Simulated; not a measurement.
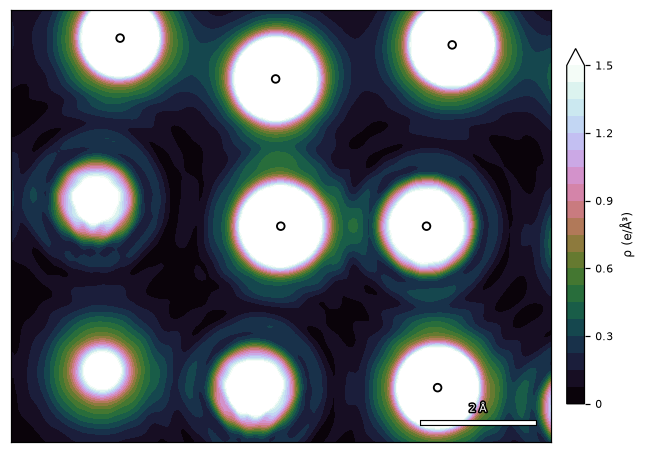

A point defect in Ge3Sb2Te6, in a 44-site supercell (relaxed): valence pseudo-density, on a plane through the defect site (centre) and two of its neighbours; periodic copies of the defect may show near the edges. Circles mark nuclei.

Host space group C2/m; k mesh 1×1×1 (Γ alone, too coarse to place levels well against the band edges), Gaussian smearing of 0.05 eV; spin-polarised. The whole host distorts in the relaxation (its database cell isn't a minimum at this level), so more than the defect changes. The host cell comes from a database of computed structures, not from a measurement. The defect started at one place with small seeded moments; other sites and spin states weren't tried.

All numbers below come from DFT PBE, scalar-relativistic, plane waves, PAW.

Question: Which defect is it: interstitial H, Se on a tellurium site or a tellurium vacancy?

Answer: Se on a tellurium site: the site holds an atom whose density differs from that of its host twins. Counted by group, the number of valence electrons is unchanged (the map also holds the semicore shells that the PAW files keep).

Timing: 3 timed runs behind this (inputs of 44 atoms) took 8.3 s to 2.8 min of wall time each, on 8 threads of Arm Neoverse V1. Launch command: `dft run input.yaml --threads 8 --pin off --max-ram 16384MiB --backend cpu --events-out ev --progress --plain --runs-dir out`. The machines were shared with other jobs. The program was a development build.
